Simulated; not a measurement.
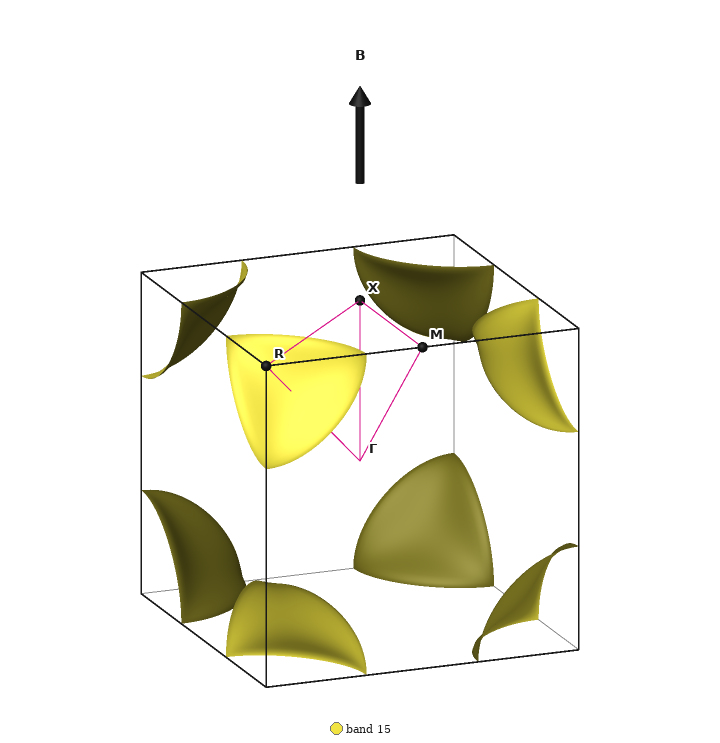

A band of InRh in space group Pm-3m with a closed pocket at the Fermi level (other bands may have more); the arrow B points along ⟨100⟩. One band is drawn. The brighter face of a sheet looks towards empty states. Conventional cell: a = 3.20 Å, b = 3.20 Å, c = 3.20 Å, α = 90.00°, β = 90.00°, γ = 90.00°.

Level of theory: DFT PBE, scalar-relativistic, plane waves, PAW; levels and slopes on a dense k mesh at the converged density. No spin polarisation. Mesh 34×34×34, interpolated with the band slopes. The geometry was not relaxed (residual pressure 6 GPa).

**Estimate the largest cross-section normal to ⟨100⟩, and the quantum-oscillation frequency for a field along ⟨100⟩, of the pocket of band 15 at R.**

The hole pocket of band 15 at R: about 1.2 Å⁻², so F = ħA/2πe ≈ 12 kT; it holds 0.18 holes per cell.

Spin-orbit coupling is left out; with In and Rh it can split, shift or remove sheets. Necks and pockets thinner than about two mesh steps aren't resolved, so separate pockets may in truth be joined.

The run behind this (2 atoms in its input) needed 23 s (wall time) on one thread of Intel Xeon Platinum 8488C (Sapphire Rapids), with a peak memory of 0.65 GiB. The host was shared, and the program was a development build.
